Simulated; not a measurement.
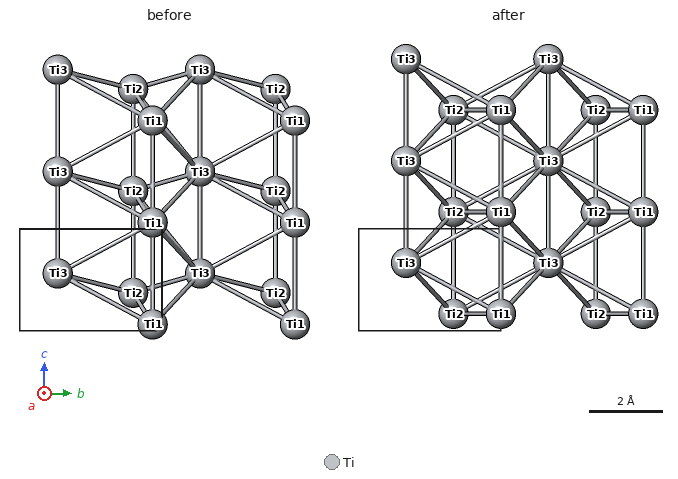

The structure of crystalline Ti (set up in P1) before (left) and after (right) a relaxation, at one scale.

A ball-and-stick model of the cell of the calculation, repeated 1 × 2 × 3 with one cell outlined, seen along the a axis.

The calculation used an electronic-structure code, DFT PBEsol, scalar-relativistic, plane waves, PAW. (plane-wave cutoff 420 eV; k-point mesh 12 × 12 × 12; occupations gaussian; smearing width 0.15 eV; no spin polarisation; cell and atoms relaxed; force threshold 0.01 eV/Å; at most 80 steps)

Q: Describe what moved and what it gained.

A: The largest move relative to the cell is that of Ti2, 0.92 Å along [−3 −2 −3]. The drawn cell changes at constant volume: a unchanged at 4.515 Å, b 4.515 → 4.514 Å (0.0 %), c 2.799 → 2.800 Å (0.0 %). Near-neighbour distances that change, for instance: Ti2–Ti3 4.302 → 2.958 Å, Ti1–Ti2 2.504 → 3.825 Å, Ti1–Ti2 (another image) 3.565 → 2.606 Å, Ti2–Ti3 (another image) 2.058 → 2.959 Å. New near contacts form, among them: Ti1–Ti2 (3.18 → 2.61 Å), Ti1–Ti2 (3.56 → 2.61 Å), Ti2–Ti3 (3.69 → 2.96 Å), Ti2–Ti3 (4.30 → 2.96 Å). Bond angles that change, for instance: Ti3–Ti2–Ti3 150.1° → 99.5°, Ti1–Ti2–Ti3 99.4° → 63.9°, Ti1–Ti2–Ti2 118.6° → 90.0°. The space group (tolerance 0.01 Å) goes from P1 (No. 1) to P6/mmm (No. 191). After 10 accepted moves (12 points after the start) the energy has fallen by 995 meV per atom. Largest force component: 5.9 eV/Å at the start, 0.00032 eV/Å at the end. Pressure: 16.50 GPa at the start and 0.00 GPa at the end. The SCF was repeated twice at an unchanged geometry on a basis and grid sized afresh for the cell, which shifted the energy by less than 0.05 meV per atom at most.

The PBEsol cell relaxation behind this (3 atoms in its input) needed 12 min of wall time on 2 threads of Arm Neoverse V2, with a peak memory of 1.1 GiB. Launch command: `dft run input.yaml --threads 2 --pin off --max-ram 5120MiB --backend cpu --events-out ev --progress --plain --runs-dir out`. The host was shared with other jobs. The program was a development build.
